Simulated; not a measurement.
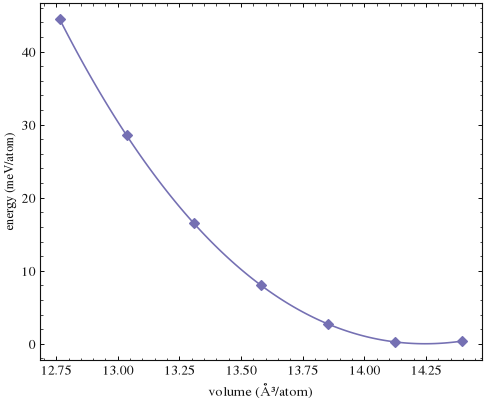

The plot gives the computed energy against volume for CaF₂, space group Fm-3m (No. 225).

Starting cell:
```cif
data_structure
_symmetry_space_group_name_H-M 'P 1'
_symmetry_Int_Tables_number 1
_cell_length_a 3.8622
_cell_length_b 3.8622
_cell_length_c 3.8622
_cell_angle_alpha 60.000
_cell_angle_beta 60.000
_cell_angle_gamma 60.000
_cell_volume 40.74
loop_
_atom_site_label
_atom_site_type_symbol
_atom_site_fract_x
_atom_site_fract_y
_atom_site_fract_z
_atom_site_occupancy
Ca1 Ca 0.00000 0.00000 0.00000 1
F1 F 0.75000 0.75000 0.75000 1
F2 F 0.25000 0.25000 0.25000 1
```

Method: plane-wave DFT, no spin polarisation; energies at scaled volumes of the given cell, shape and fractions fixed, counted from the fit's minimum, third-order Birch-Murnaghan fit. Level: BLYP.

k mesh 8×8×8; occupations Fermi–Dirac; smearing width 0.05 eV; potentials built-in PAW; wave cutoff 420 eV; density cutoff 1680 eV.

This calculation gives: equilibrium volume 14.25 Å³/atom and bulk modulus 75.6 GPa.

Now the level changes from BLYP to PBE. The second calculation uses k mesh 8×8×8. What happens?

The equilibrium volume falls from 14.25 to 13.95 Å³/atom (−2.1 %) and the bulk modulus rises from 75.6 to 77.3 GPa (+2.2 %).

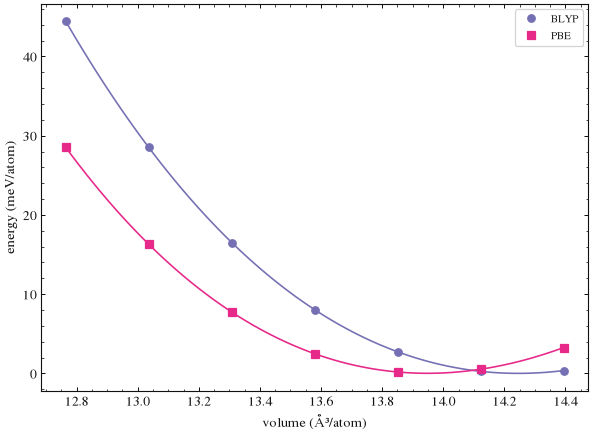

The two results together.

For BLYP, limits of the calculation: the functional was run on potentials made for another functional.

V0 and the bulk modulus come from third-order Birch–Murnaghan fits.

Wall time of the runs with 3 atoms in the input: BLYP single point (7 runs), 0.71 to 1.4 s each on 2 threads; PBE single point (7 runs), 1 to 1.5 s each on one thread; BLYP equation of state, 6.7 s on 2 threads; PBE equation of state, 9.2 s on one thread. They ran on Arm Neoverse V1 or Intel Xeon at 2.3 GHz. The times give a sense of scale, and aren't a controlled comparison. The hosts were shared, and the program was a development build.
